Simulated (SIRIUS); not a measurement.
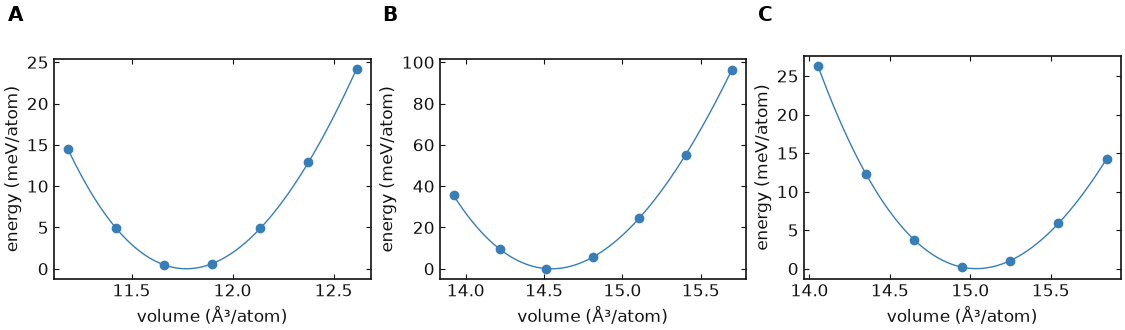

Each panel shows the energy against volume for one of these solids: Re, P6_3/mmc (No. 194); Si, I4_1/amd (No. 141); ZnO, P6_3mc (No. 186).

Computed with SIRIUS 7.12.0: all-electron LAPW DFT, no spin polarisation; energies at scaled volumes of the given cell, shape and fractions fixed, counted from the fit's minimum, third-order Birch-Murnaghan fit. Level: PBEsol.

**Which panel belongs to which solid?**

A is ZnO (energy from 0.49 meV/atom to 24.19 meV/atom, V0 11.77 Å³/atom, B0 145 GPa); B is Re (energy from 0.09 meV/atom to 96.46 meV/atom, V0 14.55 Å³/atom, B0 391 GPa); C is Si (energy from 0.17 meV/atom to 26.29 meV/atom, V0 15.04 Å³/atom, B0 115 GPa).

For Re, limits of the calculation: the atomic fractions, and in a volume scan the shape, are frozen while scaling, which makes layered, chain and framework solids too stiff.

For Si, limits of the calculation: the atomic fractions, and in a volume scan the shape, are frozen while scaling, which makes layered, chain and framework solids too stiff.

For ZnO, limits of the calculation: the atomic fractions, and in a volume scan the shape, are frozen while scaling, which makes layered, chain and framework solids too stiff.

Run times: 3 timed runs behind this (PBEsol equation of state; inputs of 2 to 4 atoms) took 4.3 to 30 min of wall time each, on 1 to 2 threads of Arm Neoverse V1 or Arm Neoverse V2. The hosts were shared with other jobs.
